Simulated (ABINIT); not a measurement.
## Run report: Hf, geometry relaxation (part 1 of 2)

System: Hf (Im-3m, 1 atom in the cell).
Method: Kohn-Sham DFT of a periodic cell, PBEsol, PseudoDojo NC SR PBEsol v0.4.1 standard, no spin polarisation (ABINIT 10.8.3).

The structure derives from an entry of the Crystallography Open Database.

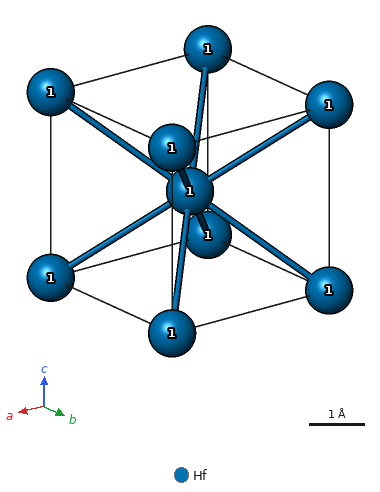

*The starting structure (ball-and-stick view of the cell 2 times as large as that of the calculation, set on its symmetry axes, seen at an oblique angle; atoms are numbered from 1 in the order of the input). An atom can appear more than once, as a periodic image.*

Near neighbours in the periodic cell (some may lie outside the picture): Hf has 8 Hf at 3.13 Å.

## Input
```
# Pseudopotentials
pp_dirpath "./"
pseudos "Hf.upf"

# Structure
acell 3*1.0
rprim
    -3.4109556549     3.4109556549     3.4109556549
     3.4109556549    -3.4109556549     3.4109556549
     3.4109556549     3.4109556549    -3.4109556549
ntypat 1
znucl 72
natom 1
typat 1
chkprim 0
chksymtnons 0
tolsym 1.0e-6
xred
            0.0            0.0            0.0

# Plane-wave basis
ecut 789.130201 eV
ecutsm 0.5

# k points
kptopt 1
ngkpt 8 8 8
nshiftk 1
shiftk 0.0 0.0 0.0

# Exchange and correlation
ixc -116133

# Bands and occupations
nband 10
occopt 3
tsmear 0.05 eV

# SCF cycle
nstep 80
tolvrs 1.0e-12

# Output
iomode 3
prteig 0
prtebands 0
prtwf 0
prtden 0

# Relaxation
ionmov 2
optcell 2
ntime 50
tolmxf 2.0e-5
dilatmx 1.08
```

Machine: 4 threads of Intel Xeon (Granite Rapids), 32 GiB of memory available, shared host.

Launch command:
```bash
mpirun --bind-to none -np 4 abinit run.abi > log 2>&1
```

## Output
```
.Version 10.8.3 of ABINIT
 Symmetries : space group Im -3 m (#229); Bravais cI (body-center cubic)
================================================================================
 Values of the parameters that define the memory need of the present run
     intxc =       0    ionmov =       2      iscf =       7    lmnmax =       8
     lnmax =       8     mgfft =      32  mpssoang =       4    mqgrid =    3001
     natom =       1  nloc_mem =       1    nspden =       1   nspinor =       1
    nsppol =       1      nsym =      48    n1xccc =    2501    ntypat =       1
    occopt =       3   xclevel =       2
       mpw =        1508          nfft =       32768          nkpt =          29
================================================================================
================================================================================

--------------------------------------------------------------------------------
------------- Echo of variables that govern the present computation ------------
--------------------------------------------------------------------------------
 -outvars: echo values of preprocessed input variables --------
            acell      1.0000000000E+00  1.0000000000E+00  1.0000000000E+00 Bohr
              amu      1.78490000E+02
          chkprim           0
      chksymtnons           0
          dilatmx      1.08000000E+00
             ecut      2.90000000E+01 Hartree
           ecutsm      5.00000000E-01 Hartree
           ionmov           2
              ixc     -116133
         kptrlatt        8    0    0      0    8    0      0    0    8
          kptrlen      4.72635880E+01
            natom           1
            nband          10
            ngfft          32      32      32
             nkpt          29
            nstep          80
             nsym          48
            ntime          50
           ntypat           1
           occopt           3
          optcell           2
           prtden           0
        prtebands           0
           prteig           0
            prtwf           0
            rprim     -3.4109556549E+00  3.4109556549E+00  3.4109556549E+00
                       3.4109556549E+00 -3.4109556549E+00  3.4109556549E+00
                       3.4109556549E+00  3.4109556549E+00 -3.4109556549E+00
          spgroup         229
           tolmxf      2.00000000E-05
           tolsym      1.00000000E-06
           tolvrs      1.00000000E-12
           tsmear      1.83746611E-03 Hartree
            typat      1
            znucl       72.00000

================================================================================

 chkinp: Checking input parameters for consistency.

================================================================================
== DATASET  1 ==================================================================

--- !DatasetInfo
iteration_state: {dtset: 1, }
dimensions: {natom: 1, nkpt: 29, mband: 10, nsppol: 1, nspinor: 1, nspden: 1, mpw: 1508, }
cutoff_energies: {ecut:  29.0, pawecutdg:  -1.0, }
electrons: {nelect:   1.20000000E+01, charge:   0.00000000E+00, occopt:   3.00000000E+00, tsmear:   1.83746611E-03, }
meta: {optdriver: 0, ionmov: 2, optcell: 2, iscf: 7, paral_kgb: 0, }
...

 Real(R)+Recip(G) space primitive vectors, cartesian coordinates (Bohr,Bohr^-1):
 R(1)= -3.4109557  3.4109557  3.4109557  G(1)=  0.0000000  0.1465865  0.1465865
 R(2)=  3.4109557 -3.4109557  3.4109557  G(2)=  0.1465865  0.0000000  0.1465865
 R(3)=  3.4109557  3.4109557 -3.4109557  G(3)=  0.1465865  0.1465865  0.0000000
 Unit cell volume ucvol=  1.5874067E+02 bohr^3
 Angles (23,13,12)=  1.09471221E+02  1.09471221E+02  1.09471221E+02 degrees

 getcut: wavevector=  0.0000  0.0000  0.0000  ngfft=  32  32  32
         ecut(hartree)=     33.826   => boxcut(ratio)=   2.07085

--- Pseudopotential description ------------------------------------------------
- pspini: atom type   1  psp file is ./Hf.upf
  72.00000  12.00000  180301                  znucl, zion, pspdat
12 -116133 3 -1 1656                          pspcod,pspxc,lmax,lloc,mmax
     nproj     2     2     2     2

   2.63889691E+02                                ecore*ucvol(ha*bohr**3)
--------------------------------------------------------------------------------

================================================================================

=== [ionmov= 2] Broyden-Fletcher-Goldfarb-Shanno method (forces)
================================================================================

--- Iteration: ( 1/50) Internal Cycle: (1/1)
--------------------------------------------------------------------------------

---SELF-CONSISTENT-FIELD CONVERGENCE--------------------------------------------

--- !BeginCycle
iteration_state: {dtset: 1, itime: 1, icycle: 1, }
solver: {iscf: 7, nstep: 80, nline: 4, wfoptalg: 0, }
tolerances: {tolvrs: 1.00E-12, }
...

     iter   Etot(hartree)      deltaE(h)  residm     vres2
 ETOT  1  -56.356872471727    -5.636E+01 1.689E-01 1.550E+01
 ETOT  2  -56.373245664610    -1.637E-02 2.923E-03 4.897E-01
 ETOT  3  -56.373341343024    -9.568E-05 5.427E-04 5.238E-04
 ETOT  4  -56.373341439408    -9.638E-08 5.433E-04 1.220E-05
 ETOT  5  -56.373341441382    -1.974E-09 1.061E-03 5.236E-08
 ETOT  6  -56.373341441390    -7.667E-12 7.964E-04 5.495E-10
 ETOT  7  -56.373341441389     9.805E-13 1.152E-03 2.664E-12
 ETOT  8  -56.373341441390    -1.229E-12 5.719E-04 3.669E-15

 At SCF step    8       vres2   =  3.67E-15 < tolvrs=  1.00E-12 =>converged.

 Cartesian components of stress tensor (hartree/bohr^3)
  sigma(1 1)=  3.07012432E-04  sigma(3 2)=  0.00000000E+00
  sigma(2 2)=  3.07012432E-04  sigma(3 1)=  0.00000000E+00
  sigma(3 3)=  3.07012432E-04  sigma(2 1)=  0.00000000E+00

--- !ResultsGS
iteration_state: {dtset: 1, itime: 1, icycle: 1, }
comment   : Summary of ground state results
lattice_vectors:
- [ -3.4109557,   3.4109557,   3.4109557, ]
- [  3.4109557,  -3.4109557,   3.4109557, ]
- [  3.4109557,   3.4109557,  -3.4109557, ]
lattice_lengths: [   5.90795,    5.90795,    5.90795, ]
lattice_angles: [109.471, 109.471, 109.471, ] # degrees, (23, 13, 12)
lattice_volume:   1.5874067E+02
convergence: {deltae: -1.229E-12, res2:  3.669E-15, residm:  5.719E-04, diffor: null, }
etotal    :  -5.63733414E+01
entropy   :   0.00000000E+00
fermie    :   3.51174656E-01
cartesian_stress_tensor: # hartree/bohr^3
- [  3.07012432E-04,   0.00000000E+00,   0.00000000E+00, ]
- [  0.00000000E+00,   3.07012432E-04,   0.00000000E+00, ]
- [  0.00000000E+00,   0.00000000E+00,   3.07012432E-04, ]
pressure_GPa:  -9.0326E+00
xred      :
- [  0.0000E+00,   0.0000E+00,   0.0000E+00, Hf]
cartesian_forces: # hartree/bohr
- [ -0.00000000E+00,  -0.00000000E+00,  -0.00000000E+00, ]
force_length_stats: {min:   0.00000000E+00, max:   0.00000000E+00, mean:   0.00000000E+00, }
...

 Integrated electronic density in atomic spheres:
 ------------------------------------------------
 Atom  Sphere_radius  Integrated_density
    1        2.00000          8.38524061

---OUTPUT-----------------------------------------------------------------------

 Cartesian coordinates (xcart) [bohr]
  0.00000000000000E+00  0.00000000000000E+00  0.00000000000000E+00
 Reduced coordinates (xred)
  0.00000000000000E+00  0.00000000000000E+00  0.00000000000000E+00
 Cartesian forces (fcart) [Ha/bohr]; max,rms= 0.00000E+00 0.00000E+00 (free atoms)
 -0.00000000000000E+00 -0.00000000000000E+00 -0.00000000000000E+00
 Gradient of E wrt nuclear positions in reduced coordinates (gred)
  0.00000000000000E+00  0.00000000000000E+00 -0.00000000000000E+00
 Scale of Primitive Cell (acell) [bohr]
  1.00000000000000E+00  1.00000000000000E+00  1.00000000000000E+00
 Real space primitive translations (rprimd) [bohr]
 -3.41095565490000E+00  3.41095565490000E+00  3.41095565490000E+00
  3.41095565490000E+00 -3.41095565490000E+00  3.41095565490000E+00
  3.41095565490000E+00  3.41095565490000E+00 -3.41095565490000E+00
 Unitary Cell Volume (ucvol) [Bohr^3]=  1.58740670783669E+02
 Angles (23,13,12)= [degrees]
  1.09471220634491E+02  1.09471220634491E+02  1.09471220634491E+02
 Lengths [Bohr]
  5.90794849665117E+00  5.90794849665117E+00  5.90794849665117E+00
 Stress tensor in cartesian coordinates (strten) [Ha/bohr^3]
  3.07012431584212E-04  0.00000000000000E+00  0.00000000000000E+00
  0.00000000000000E+00  3.07012431584213E-04  0.00000000000000E+00
  0.00000000000000E+00  0.00000000000000E+00  3.07012431584210E-04
 Total energy (etotal) [Ha]= -5.63733414413900E+01

--- Iteration: ( 2/50) Internal Cycle: (1/1)
--------------------------------------------------------------------------------

---SELF-CONSISTENT-FIELD CONVERGENCE--------------------------------------------

--- !BeginCycle
iteration_state: {dtset: 1, itime: 2, icycle: 1, }
solver: {iscf: 7, nstep: 80, nline: 4, wfoptalg: 0, }
tolerances: {tolvrs: 1.00E-12, }
...

     iter   Etot(hartree)      deltaE(h)  residm     vres2
 ETOT  1  -56.372727576686    -5.637E+01 2.529E-04 1.120E+01
 ETOT  2  -56.374473899274    -1.746E-03 1.158E-05 1.583E-01
 ETOT  3  -56.374506642615    -3.274E-05 4.333E-05 2.114E-03
 ETOT  4  -56.374506934239    -2.916E-07 4.394E-06 7.480E-06
 ETOT  5  -56.374506935364    -1.125E-09 1.116E-05 3.233E-08
 ETOT  6  -56.374506935367    -3.361E-12 1.496E-06 1.054E-10
 ETOT  7  -56.374506935367     5.613E-13 3.835E-06 1.323E-13

 At SCF step    7       vres2   =  1.32E-13 < tolvrs=  1.00E-12 =>converged.

 Cartesian components of stress tensor (hartree/bohr^3)
  sigma(1 1)=  2.27465648E-04  sigma(3 2)=  0.00000000E+00
  sigma(2 2)=  2.27465648E-04  sigma(3 1)=  0.00000000E+00
  sigma(3 3)=  2.27465648E-04  sigma(2 1)=  0.00000000E+00

--- !ResultsGS
iteration_state: {dtset: 1, itime: 2, icycle: 1, }
comment   : Summary of ground state results
lattice_vectors:
- [ -3.3795395,   3.3795395,   3.3795395, ]
- [  3.3795395,  -3.3795395,   3.3795395, ]
- [  3.3795395,   3.3795395,  -3.3795395, ]
lattice_lengths: [   5.85353,    5.85353,    5.85353, ]
lattice_angles: [109.471, 109.471, 109.471, ] # degrees, (23, 13, 12)
lattice_volume:   1.5439476E+02
convergence: {deltae:  5.613E-13, res2:  1.323E-13, residm:  3.835E-06, diffor: null, }
etotal    :  -5.63745069E+01
entropy   :   0.00000000E+00
fermie    :   3.62901956E-01
cartesian_stress_tensor: # hartree/bohr^3
- [  2.27465648E-04,   0.00000000E+00,   0.00000000E+00, ]
- [  0.00000000E+00,   2.27465648E-04,   0.00000000E+00, ]
- [  0.00000000E+00,   0.00000000E+00,   2.27465648E-04, ]
pressure_GPa:  -6.6923E+00
xred      :
- [  0.0000E+00,   0.0000E+00,   0.0000E+00, Hf]
cartesian_forces: # hartree/bohr
- [ -0.00000000E+00,  -0.00000000E+00,  -0.00000000E+00, ]
force_length_stats: {min:   0.00000000E+00, max:   0.00000000E+00, mean:   0.00000000E+00, }
...

 Integrated electronic density in atomic spheres:
 ------------------------------------------------
 Atom  Sphere_radius  Integrated_density
    1        2.00000          8.41217002

---OUTPUT-----------------------------------------------------------------------

 Cartesian coordinates (xcart) [bohr]
  0.00000000000000E+00  0.00000000000000E+00  0.00000000000000E+00
 Reduced coordinates (xred)
  0.00000000000000E+00  0.00000000000000E+00  0.00000000000000E+00
 Cartesian forces (fcart) [Ha/bohr]; max,rms= 0.00000E+00 0.00000E+00 (free atoms)
 -0.00000000000000E+00 -0.00000000000000E+00 -0.00000000000000E+00
 Gradient of E wrt nuclear positions in reduced coordinates (gred)
  0.00000000000000E+00  0.00000000000000E+00 -0.00000000000000E+00
 Scale of Primitive Cell (acell) [bohr]
  5.85353408764224E+00  5.85353408764224E+00  5.85353408764223E+00
 Real space primitive translations (rprimd) [bohr]
 -3.37953948121090E+00  3.37953948121090E+00  3.37953948121090E+00
  3.37953948121090E+00 -3.37953948121090E+00  3.37953948121090E+00
  3.37953948121089E+00  3.37953948121089E+00 -3.37953948121089E+00
 Unitary Cell Volume (ucvol) [Bohr^3]=  1.54394762791224E+02
 Angles (23,13,12)= [degrees]
  1.09471220634491E+02  1.09471220634491E+02  1.09471220634491E+02
 Lengths [Bohr]
  5.85353408764224E+00  5.85353408764224E+00  5.85353408764224E+00
 Stress tensor in cartesian coordinates (strten) [Ha/bohr^3]
  2.27465647516580E-04  0.00000000000000E+00  0.00000000000000E+00
  0.00000000000000E+00  2.27465647516580E-04  0.00000000000000E+00
  0.00000000000000E+00  0.00000000000000E+00  2.27465647516573E-04
 Total energy (etotal) [Ha]= -5.63745069353667E+01

 Difference of energy with previous step (new-old):
           Absolute (Ha)=-1.16549E-03
           Relative     =-2.06743E-05

--- Iteration: ( 3/50) Internal Cycle: (1/1)
--------------------------------------------------------------------------------

---SELF-CONSISTENT-FIELD CONVERGENCE--------------------------------------------

--- !BeginCycle
iteration_state: {dtset: 1, itime: 3, icycle: 1, }
solver: {iscf: 7, nstep: 80, nline: 4, wfoptalg: 0, }
tolerances: {tolvrs: 1.00E-12, }
...
```
